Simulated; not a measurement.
## Geometry relaxation of TaN (part 2 of 2)

Continued. System: TaN (P-62m, 6 atoms in the cell). Method: DFT r2SCAN, scalar-relativistic, plane waves, PAW, no spin polarisation; cutoff 500 eV, 12×12×12 k-mesh, Gaussian smearing of 0.1 eV. The structure derives from an entry of the Crystallography Open Database.

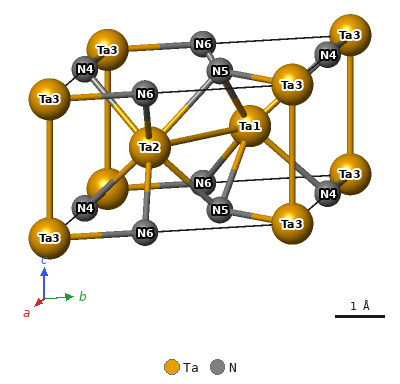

**Figure 1.** The geometry at step 3 of the log (ball-and-stick view of the cell of the calculation, seen slightly off an axis; atoms are numbered from 1 in the order of the input).

### Output, continued
```
--- Per-component energies (eV) ---
  E_band       = -268.097332
  E_kinetic    = 1503.060460
  E_local      = -2035.276148  (includes V_loc(G=0)·N_el)
  E_nonlocal   = 179.173896
  E_hartree    = 691.780843
  E_xc         = -796.277129
  E_vxc        = -924.085767  (∫ρ·V_xc dr)
  E_paw        = -25656.730014  (= ΣΔE_a)
  E_vpaw       = -422.044275  (= ΣTr[D̂ρ^β])
  E_aug_tail   = 0.000297  (compensation charges beyond the density's cutoff)
  E_vtau       = 47.512597  (kinetic-family band-sum trace: ∫τ·v_τ [+ j·A + Jᵃ·Aᵃ] dr)
  E_ewald      = -4878.916428
  E_core_change = -2.357535  (= ΣΔE_core)
  E_smearing   = -0.002223  (= −TS)
  E_closure    = 0.000000  (closes the sum)
  Σ components = -30995.543980   (vs F -30995.543980, Δ=0.00e0)
--- Forces (eV/Å), atoms counted from 1 ---
  atom   1  Ta    -0.00000000     0.00000000     0.00000000
  atom   2  Ta    -0.00000000     0.00000000     0.00000000
  atom   3  Ta     0.00000000    -0.00000000    -0.00000000
  atom   4  N     -0.00204924     0.00000000     0.00000000
  atom   5  N      0.00102462     0.00177469     0.00000000
  atom   6  N      0.00102462    -0.00177469     0.00000000
  max |Σ_I F_I| component: 1.68e-16 eV/Å
--- Stress (GPa, compression-positive) ---
       -0.017443       0.000000      -0.000000
        0.000000      -0.017443       0.000000
       -0.000000       0.000000       0.024349
  P = ⅓ Tr σ = -0.0035 GPa (-0.035 kbar)
--- Band table (eV; the first three rows and the last of 133) ---
  k-point 0: bands = ["-51.6773", "-51.6296", "-50.9846", "-17.8377", "-17.8377", "-17.4700", "-17.4700", "-17.2879", "-17.1762", "-17.0000", "-17.0000", "-16.3558", "0.3009", "2.9662", "2.9662", "10.0014", "12.8028", "12.8028", "12.9553", "13.6556", "13.6556", "14.4126", "14.4126", "15.1036", "16.1115", "17.7150", "18.7301", "18.7301", "20.4439", "20.4439", "21.5889", "21.7526", "21.7526"]
  k-point 1: bands = ["-51.6741", "-51.6265", "-50.9816", "-17.8273", "-17.8273", "-17.4596", "-17.4596", "-17.3503", "-17.2312", "-16.9990", "-16.9990", "-16.4058", "0.4331", "2.9296", "2.9296", "10.2356", "12.6907", "12.6907", "13.0722", "13.5784", "13.5784", "14.3848", "14.3848", "14.7170", "16.3569", "18.0692", "18.4119", "18.4119", "20.8392", "20.8392", "21.7034", "21.8096", "21.8096"]
  k-point 2: bands = ["-51.6654", "-51.6182", "-50.9737", "-17.7988", "-17.7988", "-17.5175", "-17.4304", "-17.4304", "-17.3791", "-16.9966", "-16.9966", "-16.5407", "0.8021", "2.8273", "2.8273", "10.8938", "12.3597", "12.3597", "13.1406", "13.5036", "13.5036", "14.0870", "14.2057", "14.2057", "17.1213", "17.9892", "17.9892", "18.9017", "21.2949", "21.2949", "21.7874", "21.7874", "22.0399"]
  k-point 132: bands = ["-51.6068", "-51.6068", "-50.9409", "-18.0728", "-18.0728", "-17.7471", "-17.4900", "-17.4900", "-17.2487", "-17.0420", "-16.9847", "-16.9847", "2.0501", "2.7245", "2.7245", "11.2350", "11.2350", "12.0751", "12.0751", "12.4177", "12.5938", "12.8379", "15.3964", "15.3964", "17.0588", "17.0588", "17.8107", "22.3210", "22.3210", "22.3502", "22.5352", "22.5352", "23.6256"]
--- Relaxed structure (4 steps of the walk, 3 accepted, 1 SCFs on fresh bases) ---
  F+E_penalty+E_count = -30995.54398009 eV   max|allowed force component| = 2.049e-3 eV/Å   (the final SCF, on the basis selected at the relaxed cell)
  cell:  # Å, volume = 68.1431 Å³
    - [5.19962982495212, -2.88877892034874e-11, 0.0]
    - [-2.599814912451042, 4.503011518698213, 0.0]
    - [0.0, 0.0, 2.910359273523601]
  atoms:
    - { symbol: Ta, position: [0.33333333333333326, 0.6666666666666665, 0.49999999999999994] }
    - { symbol: Ta, position: [0.6666666666666665, 0.33333333333333326, 0.49999999999999994] }
    - { symbol: Ta, position: [-1.792640681875155e-20, -8.031361453850628e-21, 0.0] }
    - { symbol: N, position: [0.39240636444690896, 1.7862526292278997e-20, 0.0] }
    - { symbol: N, position: [0.6075936355530909, 0.6075936355530909, 0.0] }
    - { symbol: N, position: [0.0, 0.392406364446909, 0.0] }
```

### Trajectory as extended XYZ (Å, eV, eV/Å), 5 frames, from step=1 to step=5
```
6
Lattice="5.1960 0.0000 0.0000 -2.5980 4.4999 0.0000 0.0000 0.0000 2.9110" Properties=species:S:1:pos:R:3:forces:R:3 step=1 energy=-30995.54373 pressure_GPa=0.31
Ta    0.0000    2.9999    1.4555    0.0000   0.0000   0.0000
Ta    2.5980    1.5000    1.4555    0.0000   0.0000   0.0000
Ta    0.0000    0.0000    0.0000    0.0000   0.0000   0.0000
N     2.0412    0.0000    0.0000   -0.0388   0.0000   0.0000
N     1.5774    2.7321    0.0000    0.0194   0.0336   0.0000
N    -1.0206    1.7678    0.0000    0.0194  -0.0336   0.0000
6
Lattice="5.2045 0.0000 0.0000 -2.6022 4.5072 0.0000 0.0000 0.0000 2.9066" Properties=species:S:1:pos:R:3:forces:R:3 step=2 energy=-30995.54354 pressure_GPa=-0.14 accepted=F
Ta    0.0000    3.0048    1.4533    0.0000   0.0000   0.0000
Ta    2.6022    1.5024    1.4533    0.0000   0.0000   0.0000
Ta    0.0000    0.0000    0.0000    0.0000   0.0000   0.0000
N     2.0410    0.0000    0.0000    0.0105   0.0000   0.0000
N     1.5817    2.7397    0.0000   -0.0052  -0.0091   0.0000
N    -1.0205    1.7676    0.0000   -0.0052   0.0091   0.0000
6
Lattice="5.1998 0.0000 0.0000 -2.5999 4.5032 0.0000 0.0000 0.0000 2.9104" Properties=species:S:1:pos:R:3:forces:R:3 step=3 energy=-30995.54393 pressure_GPa=-0.04
Ta    0.0000    3.0021    1.4552    0.0000   0.0000   0.0000
Ta    2.5999    1.5011    1.4552    0.0000   0.0000   0.0000
Ta    0.0000    0.0000    0.0000    0.0000   0.0000   0.0000
N     2.0407    0.0000    0.0000   -0.0083   0.0000   0.0000
N     1.5795    2.7359    0.0000    0.0041   0.0072   0.0000
N    -1.0204    1.7673    0.0000    0.0041  -0.0072   0.0000
6
Lattice="5.1996 0.0000 0.0000 -2.5998 4.5030 0.0000 0.0000 0.0000 2.9104" Properties=species:S:1:pos:R:3:forces:R:3 step=4 energy=-30995.54394 pressure_GPa=-0.00
Ta    0.0000    3.0020    1.4552    0.0000   0.0000   0.0000
Ta    2.5998    1.5010    1.4552    0.0000   0.0000   0.0000
Ta    0.0000    0.0000    0.0000    0.0000   0.0000   0.0000
N     2.0404    0.0000    0.0000   -0.0020   0.0000   0.0000
N     1.5796    2.7360    0.0000    0.0010   0.0018   0.0000
N    -1.0202    1.7670    0.0000    0.0010  -0.0018   0.0000
6
Lattice="5.1996 0.0000 0.0000 -2.5998 4.5030 0.0000 0.0000 0.0000 2.9104" Properties=species:S:1:pos:R:3:forces:R:3 step=5 energy=-30995.54398 pressure_GPa=-0.00
Ta    0.0000    3.0020    1.4552    0.0000   0.0000   0.0000
Ta    2.5998    1.5010    1.4552    0.0000   0.0000   0.0000
Ta    0.0000    0.0000    0.0000    0.0000   0.0000   0.0000
N     2.0404    0.0000    0.0000   -0.0020   0.0000   0.0000
N     1.5796    2.7360    0.0000    0.0010   0.0018   0.0000
N    -1.0202    1.7670    0.0000    0.0010  -0.0018   0.0000
```

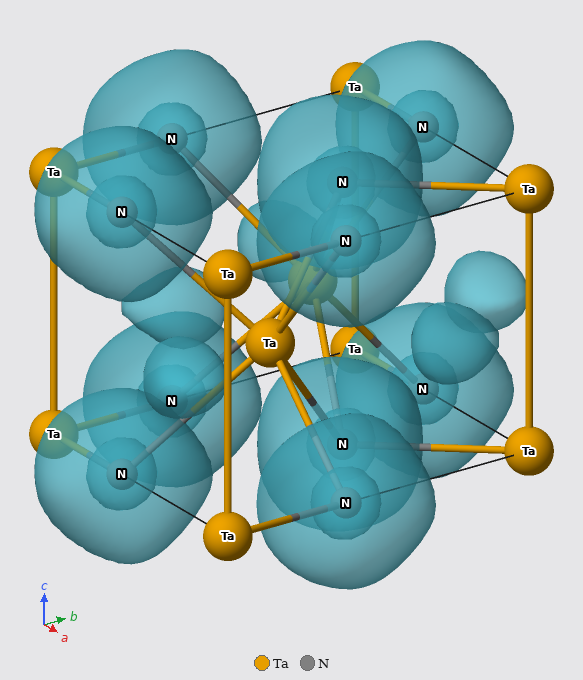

**Figure 2.** Isosurface of the electron localisation function at 0.6 (cyan), seen slightly off an axis. Only the valence region is drawn (cores and ρ < 0.01 e/Å³ removed). Sticks mark near contacts. The outline is the cell set on symmetry axes. Profiles from the grid: Ta–N (2.04 Å): the ELF is about 0.30 at the midpoint; no shared pair; the contact is polar. Ta–Ta (2.91 Å): the ELF is about 0.20 at the midpoint; no shared electron pair. The plotted fields are those of the smooth pseudo-waves, so they aren't physical inside the PAW spheres.

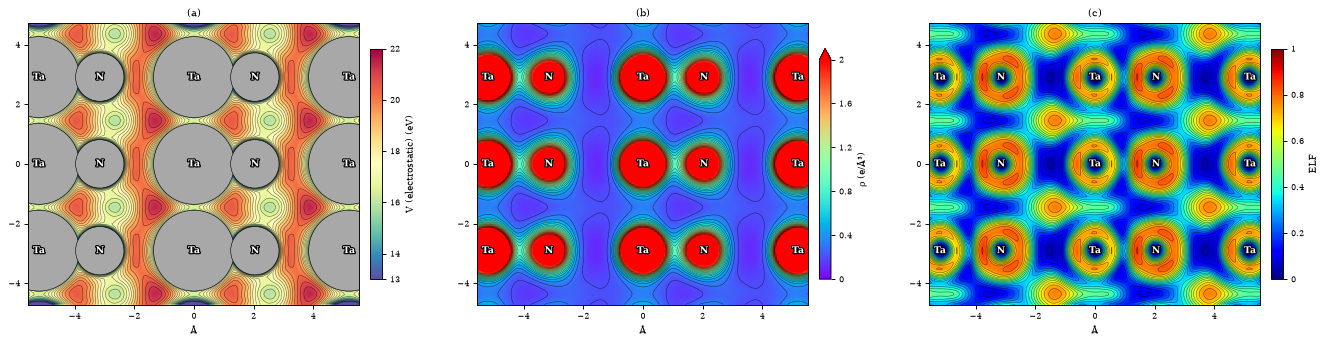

**Figure 3.** (a) electrostatic potential (local pseudopotential plus Hartree) felt by an electron; (b) valence charge density (pseudo); (c) electron localisation function on the (010) plane of the conventional cell. Grey discs, where drawn, cover atomic cores. The section cuts through Ta and N sites. Ta–N (2.04 Å): the density is about 0.87 e/Å³ at the midpoint; the ELF is about 0.30 at the midpoint (a polar contact without a shared pair, in a metal). Ta–Ta (2.91 Å): the density is about 0.34 e/Å³ at the midpoint; the ELF is about 0.45 at the midpoint; no localised pair between them. Away from the nuclei the density in this plane falls to 0.11 e/Å³ at its lowest.  The strong features right at Ta lie inside the PAW spheres (semicore, d or f shells) and say nothing about bonding. Outside the cores the potential energy rises away from the atoms and is highest about 1.9 Å from the nearest atoms; outside the discs it spans about 8 eV, and its zero is arbitrary.

The run was set up as follows.

### Input
```yaml
crystal:
  lattice:
    - [5.1960008669, 0.0, 0.0]
    - [-2.5980004334, 4.4998687488, 0.0]
    - [0.0, 0.0, 2.911]
  atoms:
    - { symbol: Ta, position: [0.3333333333, 0.6666666667, 0.5] }
    - { symbol: Ta, position: [0.6666666667, 0.3333333333, 0.5] }
    - { symbol: Ta, position: [0.0, 0.0, 0.0] }
    - { symbol: "N", position: [0.39285, 0.0, 0.0] }
    - { symbol: "N", position: [0.60715, 0.60715, 0.0] }
    - { symbol: "N", position: [0.0, 0.39285, 0.0] }
basis:
  ecutwfc: 500
kpoints:
  mp_grid: { grid: [12, 12, 12] }
hamiltonian:
  xc: r2scan
scf:
  occupations: { method: gaussian, width: 0.1 }
output:
  forces: true
  stress: true
  eigenvalues: true
  write_density: true
  write_potential: true
  elf: true
  volumetric_format: npy
relax:
  adjacent_minimum: "off"
  f_tol: 0.005
  max_steps: 80
  cell: { stress_tol: 0.05 }
```

Run as:
```bash
dft run input.yaml --threads 1 --pin off --max-ram 2560MiB --backend cpu --events-out ev --progress --plain --runs-dir out
```

### Key numbers

| quantity | value |
| --- | --- |
| outcome | converged |
| space group (tolerance 0.01 Å) | P-62m (189) |
| electrons treated | 54 |
| free energy | −30995.5440 eV |
| Fermi energy | 19.761 eV |
| gap on the k-point mesh | none (metallic) |
| pressure | 0.00 GPa |
| final volume | 68.14 Å³ |
| largest force (length of the vector) at the end | 0.002 eV/Å |
| final cell | a = 5.200 Å, b = 5.200 Å, c = 2.910 Å, α = 90.00°, β = 90.00°, γ = 120.00° |
| hardware | 1 thread of Arm Neoverse V1, 112 GiB of memory available, shared host |
| wall time | 7 min |
| peak memory | 0.67 GiB |

### Remarks

Spin–orbit coupling is left out, which matters for Ta.
